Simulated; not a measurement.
AlAs

Input

```
crystal:
  lattice:
    - [4.0007768068, 0.0, 0.0]
    - [-2.0003884034, 3.4647743496, 0.0]
    - [0.0, 2.3098495664, 3.2893344993]
  atoms:
    - { symbol: Al, position: [0.0, 0.0, 0.0] }
    - { symbol: As, position: [0.25, 0.5, 0.25] }
basis:
  ecutwfc: 420
kpoints:
  mp_grid: { grid: [9, 9, 11] }
hamiltonian:
  xc: pbesol
scf:
  occupations: { method: gaussian, width: 0.02 }
output:
  forces: true
  stress: true
  eigenvalues: true
  write_density: true
  write_potential: true
  elf: true
  volumetric_format: npy
relax:
  adjacent_minimum: "off"
  f_tol: 0.01
  max_steps: 50
  cell: { fix: [a, b, gamma], stress_tol: 0.1 }
```

Launched as:

```sh
dft run input.yaml --threads 4 --pin off --max-ram 8192MiB --backend cpu --events-out ev --progress --plain --runs-dir out
```

Below, planes, directions and counts refer to the conventional cell (a = 4.00 Å, b = 4.00 Å, c = 9.84 Å, α = 90.00°, β = 90.00°, γ = 120.00°).

The fields are those of the relaxed geometry.

Space group R3m; a cell that goes back to a database of computed crystals (as listed there, or changed since), not necessarily the ambient phase.

The calculation used DFT PBEsol, scalar-relativistic, plane waves, PAW.

The density is the valence pseudo-density of a PAW calculation; it isn't the true density close to the nuclei.

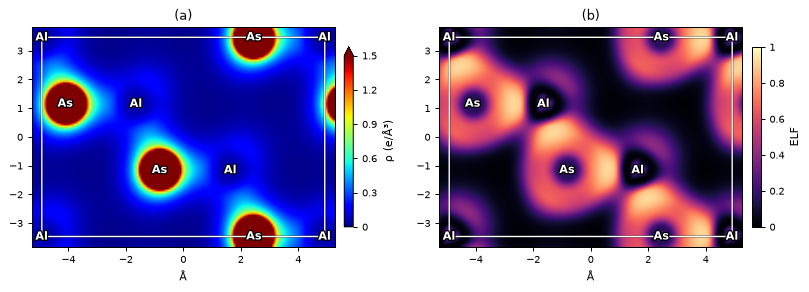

Figure 1. (a) valence electron density; (b) electron localisation function on the (110) plane of the conventional cell.

Question: Describe what can be read from this map.

Answer: The section cuts through Al and As sites.
Al–As (2.45 Å): ρ at the midpoint is about 0.48 e/Å³; the ELF peaks at about 0.90 between the atoms; localised, covalent bonding.
Between the atoms the lowest density in this plane is 0.02 e/Å³.

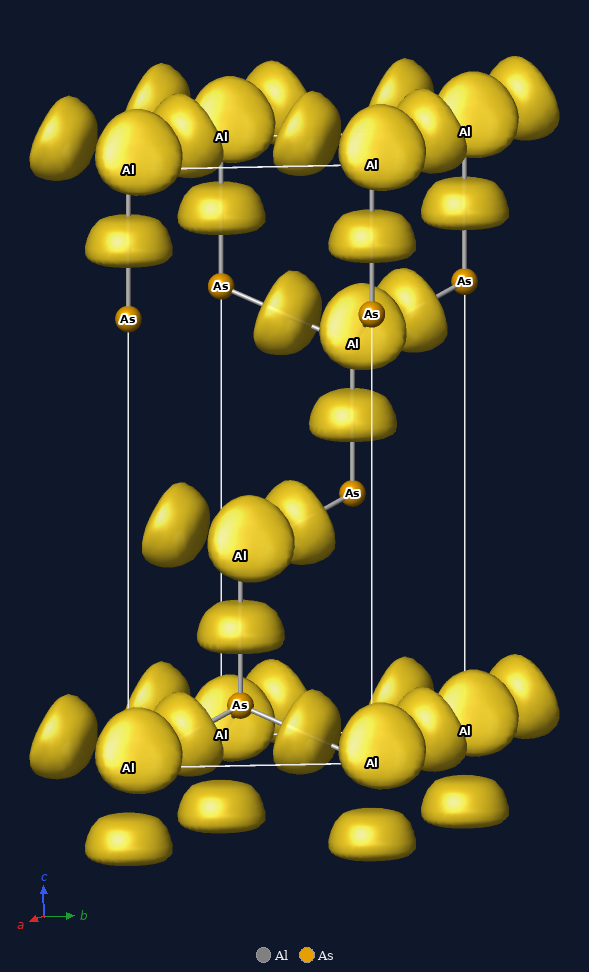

Figure 2. Isosurface of the electron localisation function at 0.75 (yellow), seen slightly off an axis. Only the valence region is drawn (cores and ρ < 0.01 e/Å³ removed). Sticks mark near contacts.

Question: Identify the bonds, lone pairs and shells in this picture.

Answer: The ELF exceeds this value in twelve regions between bonded Al–As atoms (shared pairs), counted in one cell of 6 atoms. Regions shared between cells count once.

Question: Does the calculation make it a metal, or give it a gap?

Answer: It is gapped, with a Kohn–Sham gap of 1.4 eV at the computed k-points (the band edges may lie off the mesh, which would make the gap smaller).

The PBEsol cell relaxation behind this (2 atoms in its input) took 6.3 s of wall time on 4 threads of AMD EPYC 9R45 (Zen 5), with a peak memory of 0.55 GiB. The host was shared with other jobs. The program was a development build.
